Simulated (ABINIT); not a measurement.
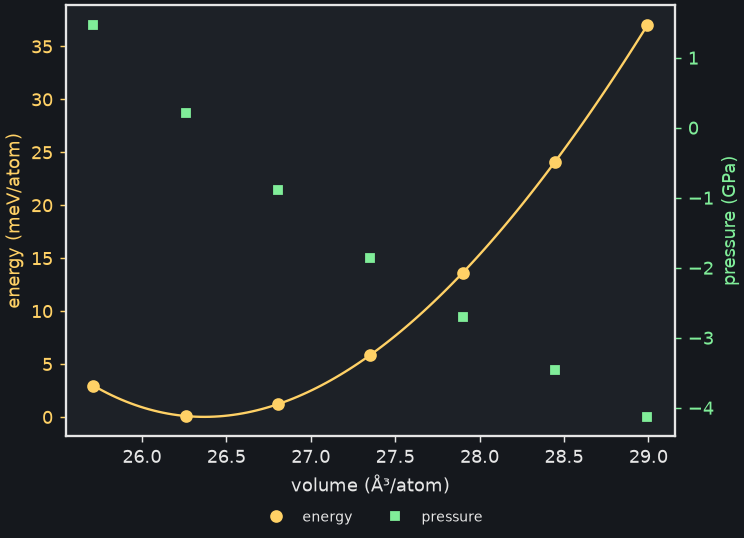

Figure. Energy and pressure against volume for Sn, space group I4/mmm (No. 139).

A third-order Birch–Murnaghan fit gives V0 = 26.37 Å³/atom, B0 = 55 GPa and B′ = 5.1. The energy is 2.96 meV/atom at volume 25.71 Å³/atom and 37.04 meV/atom at 28.99 Å³/atom; the lowest computed point is at volume 26.26 Å³/atom (0.07 meV/atom), and no other minimum shows. The pressure falls from 1.47 GPa at volume 25.71 Å³/atom to −4.13 GPa at 28.99 Å³/atom, and changes sign near 26.36 Å³/atom.

How it was computed, with ABINIT 10.8.3: plane-wave DFT, no spin polarisation; energies at scaled volumes of the given cell, shape and fractions fixed, counted from the fit's minimum, third-order Birch-Murnaghan fit. Level: PBEsol.

k mesh 10×10×10; occupations Fermi–Dirac; smearing width 0.05 eV; potentials PseudoDojo NC SR PBEsol v0.4.1 standard; wave cutoff 979.6 eV.

Cell as given: a = 3.316 Å, b = 3.316 Å, c = 3.316 Å, α = 104.53°, β = 104.53°, γ = 119.88°; 1 atom.

Keep in mind: pressures at fixed basis lie under the slope of the energies; shape and atomic fractions are frozen while scaling, which makes layered, chain and framework solids too stiff.

The PBEsol equation of state behind this took 4.2 min of wall time on one thread of Arm Neoverse V2. The command was `abinit run.abi > log 2>&1`. The host was shared with other jobs.
